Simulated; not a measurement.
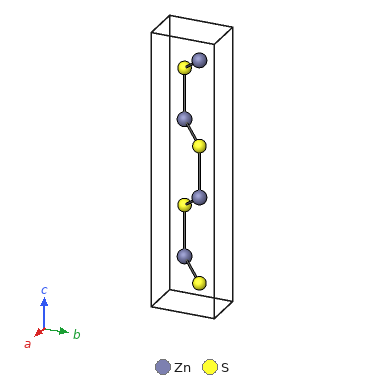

System: ZnS, space group P6_3mc (No. 186). The picture shows the cell.

Starting cell:
```
CELL_PARAMETERS angstrom
-3.84549 0.00000 0.00000
-1.92275 -3.33029 0.00000
0.00000 0.00000 12.61067
ATOMIC_POSITIONS crystal
Zn 0.33333 0.33333 0.65636
Zn 0.33333 0.33333 0.15636
Zn 0.66667 0.66667 0.90636
Zn 0.66667 0.66667 0.40636
S 0.33333 0.33333 0.84364
S 0.33333 0.33333 0.34364
S 0.66667 0.66667 0.09364
S 0.66667 0.66667 0.59364
```

Computed with an electronic-structure code: rigid slide of a crystal across a plane by tilting cell vector c, one fault a cell, unrelaxed, by plane-wave density functional theory with PAW datasets, free energies less that of the undisturbed cell; scalar-relativistic. Level: PBE, no spin polarisation.

| setting | value |
| --- | --- |
| wave cutoff | 420 eV |
| k mesh | 8×8×2 |
| occupations | Gaussian |
| smearing width | 0.05 eV |
| k shift | (0, 0, 0) (mesh steps) |
| start | relaxed |
| height of the cut | 0 (fraction of cell vector c) |
| slip vector | (1, 0) (multiples of cell vectors a and b) |

The points at slip 0.6 and 0.8 follow from computed ones by symmetry.

Predict the fault energy against slip. The slip takes the values 0.0, 0.1, 0.2, 0.3, 0.4, 0.5, 0.6, 0.8.

The highest fault energy among the points, a lower bound to the barrier to rigid slip along this vector, is 919 mJ/m² at slip 0.5; no local minimum, hence no metastable fault, shows among the points.

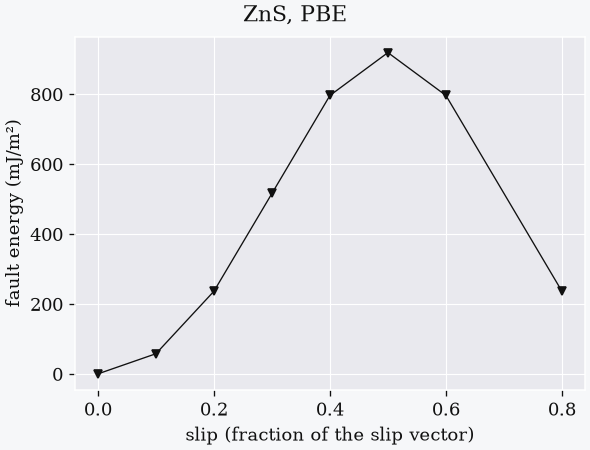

Run times: 6 of the runs behind this (PBE single point; inputs of 8 atoms) took 11 to 37 s of wall time each (median 34 s), on 2 threads of Intel Xeon Platinum 8259CL (Skylake/Cascade Lake). Launch command: `dft run input.yaml --threads 2 --pin off --max-ram 5120MiB --backend cpu --events-out ev --progress --plain --runs-dir out`. The hosts were shared, and the program was a development build.
